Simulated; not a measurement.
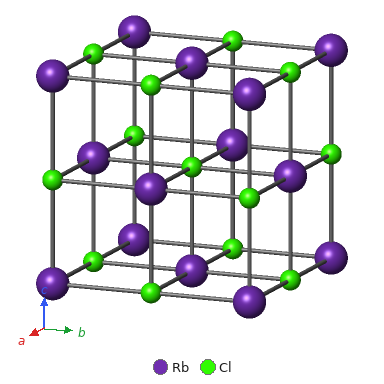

System: RbCl, space group Fm-3m (No. 225). The picture shows the conventional cell.

Starting cell:
```yaml
crystal:
  lattice:
    - [0.00000, 3.27400, 3.27400]
    - [3.27400, 0.00000, 3.27400]
    - [3.27400, 3.27400, 0.00000]
  atoms:
    - { symbol: Rb, position: [0.00000, 0.00000, 0.00000] }
    - { symbol: Cl, position: [0.50000, 0.50000, 0.50000] }
```

One of the inputs:
```
crystal:
  lattice:
    - [0.0, 3.2848771563, 3.2848771563]
    - [3.2848771563, 0.0, 3.2848771563]
    - [3.2848771563, 3.2848771563, 0.0]
  atoms:
    - { symbol: Rb, position: [0.0, 0.0, 0.0] }
    - { symbol: Cl, position: [0.5, 0.5, 0.5] }
kpoints:
  mp_grid: { grid: [7, 7, 7] }
scf:
  occupations: { method: fermi_dirac, width: 0.02 }
hamiltonian:
  xc: pbesol
  pseudopotentials: { kind: paw }
output:
  forces: true
  stress: true
  eigenvalues: true
  efg: { contact_densities: true }
  write_density: true
  write_potential: true
  elf: true
  volumetric_format: npy
```

Command:
```bash
dft run input.yaml --threads 1 --pin off --max-ram 3072MiB --backend cpu --events-out ev --progress --plain --runs-dir out
```

Computed with an electronic-structure code: periodic Kohn-Sham DFT of a crystal at fixed atoms, scaled to the stated factor times the given cell; pressure positive in compression. Level: PBEsol.

method frozen-core PAW; relativity scalar; k mesh 7×7×7; occupations Fermi–Dirac; smearing width 0.02 eV; wave cutoff 420 eV; PAW set soft_2.

V(given) is 35.09 Å³/atom.

Predict the pressure against V/V(given). The V/V(given) takes the values 0.94, 0.98, 1.01, 1.04.

The pressure falls from 1.148 GPa at V/V(given) 0.94 to −0.615 GPa at 1.04, and changes sign near 1.00.

| V/V(given) | pressure (GPa) |
| --- | --- |
| 0.94 | 1.148 |
| 0.98 | 0.311 |
| 1.01 | −0.195 |
| 1.04 | −0.615 |

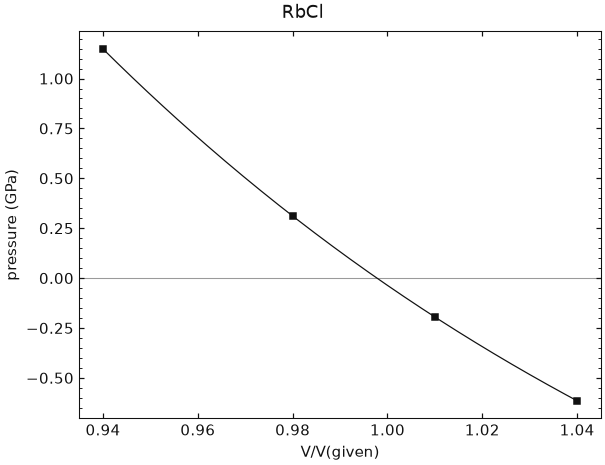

Caveats: PAW files made with PBE.

Timing: 4 timed runs behind this (inputs of 2 atoms) took 2.4 to 2.9 s of wall time each, on one thread of Arm Neoverse V2. The hosts were shared, and the program was a development build.
